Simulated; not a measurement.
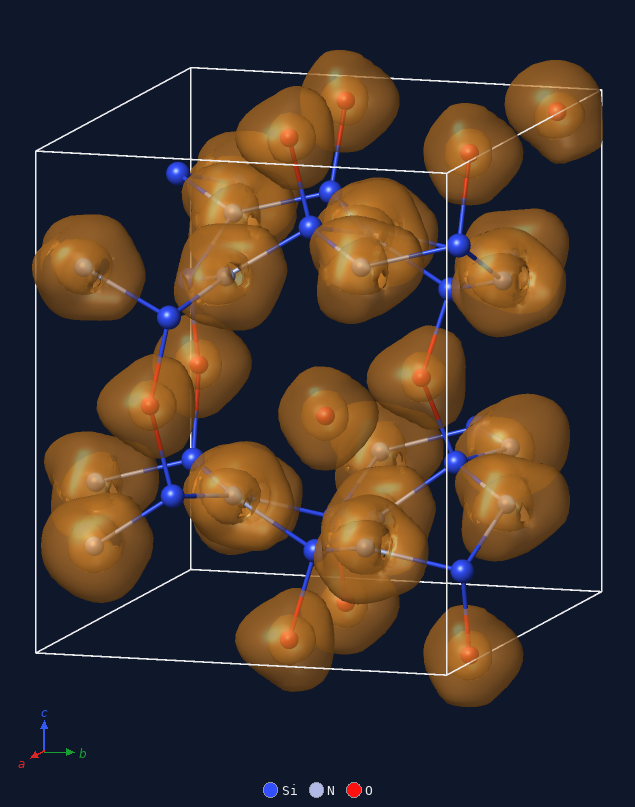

Figure. Si$_{15}$N$_{16}$O$_{8}$ (cell charge −2, with a compensating background) (cell with a defect). Isosurface of the electron localisation function at 0.75 (orange), seen slightly off an axis. Only the valence region is drawn (cores and ρ < 0.01 e/Å³ removed). Sticks mark near contacts.

The calculation used DFT PBE, scalar-relativistic, plane waves, PAW.

```cif
data_structure
_symmetry_space_group_name_H-M 'P 1'
_symmetry_Int_Tables_number 1
_cell_length_a 7.4000
_cell_length_b 7.4000
_cell_length_c 8.9632
_cell_angle_alpha 90.000
_cell_angle_beta 90.000
_cell_angle_gamma 97.140
_cell_volume 487.02
loop_
_atom_site_label
_atom_site_type_symbol
_atom_site_fract_x
_atom_site_fract_y
_atom_site_fract_z
_atom_site_occupancy
Si1 Si 0.70836 0.57004 0.18006 1
Si2 Si 0.96359 0.31010 0.67597 1
Si3 Si 0.46820 0.80792 0.67187 1
Si4 Si 0.31224 0.45826 0.82353 1
Si5 Si 0.81690 0.96035 0.82381 1
Si6 Si 0.06296 0.72171 0.32552 1
Si7 Si 0.55766 0.21620 0.32104 1
Si8 Si 0.21276 0.04916 0.82612 1
Si9 Si 0.71379 0.56072 0.82486 1
Si10 Si 0.96172 0.31848 0.31999 1
Si11 Si 0.46109 0.81898 0.32565 1
Si12 Si 0.30917 0.46648 0.17537 1
Si13 Si 0.81952 0.97027 0.17560 1
Si14 Si 0.06201 0.70887 0.67187 1
Si15 Si 0.56234 0.20846 0.67996 1
N1 N 0.38422 0.27163 0.22097 1
N2 N 0.87003 0.75327 0.22098 1
N3 N 0.12300 0.49524 0.71810 1
N4 N 0.62251 0.99451 0.72260 1
N5 N 0.99949 0.11699 0.77341 1
N6 N 0.49843 0.61727 0.77998 1
N7 N 0.74474 0.38360 0.28791 1
N8 N 0.24929 0.87163 0.32263 1
N9 N 0.37052 0.24304 0.78201 1
N10 N 0.87308 0.74440 0.78003 1
N11 N 0.11725 0.50539 0.27650 1
N12 N 0.62193 0.00284 0.27731 1
N13 N 0.98470 0.13690 0.21623 1
N14 N 0.49384 0.63538 0.21058 1
N15 N 0.74877 0.36734 0.72425 1
N16 N 0.25081 0.86892 0.70022 1
O1 O 0.96833 0.26578 0.49879 1
O2 O 0.50472 0.75194 0.49930 1
O3 O 0.71968 0.51082 0.00233 1
O4 O 0.20147 0.96786 0.98846 1
O5 O 0.51445 0.21358 0.50290 1
O6 O 0.98594 0.69984 0.50093 1
O7 O 0.25395 0.47287 0.99722 1
O8 O 0.75755 0.96440 0.99815 1
```

Question: Where are the electrons localised?

Answer: At this value the surface marks out 16 regions on N in which the atom's valence shell and bonds are merged and eight regions on O in which the atom's valence shell and bonds are merged, counted in one cell of 39 atoms. Any copies at cell faces, edges or corners count once.

Values along some short contacts:
Si–O (1.57 Å): the ELF peaks at about 0.85 between the atoms. Si–N (1.66 Å): the ELF peaks at about 0.90 between the atoms.

Run time: the PBE relaxation behind this (39 atoms in its input) took 2.5 min of wall time on 4 threads of Arm Neoverse V1, with a peak memory of 1.4 GiB. The command was `dft run input.yaml --threads 4 --pin off --max-ram 10240MiB --backend cpu --events-out ev --progress --plain --runs-dir out`. The host was shared, so the time is rough. The program was a development build.
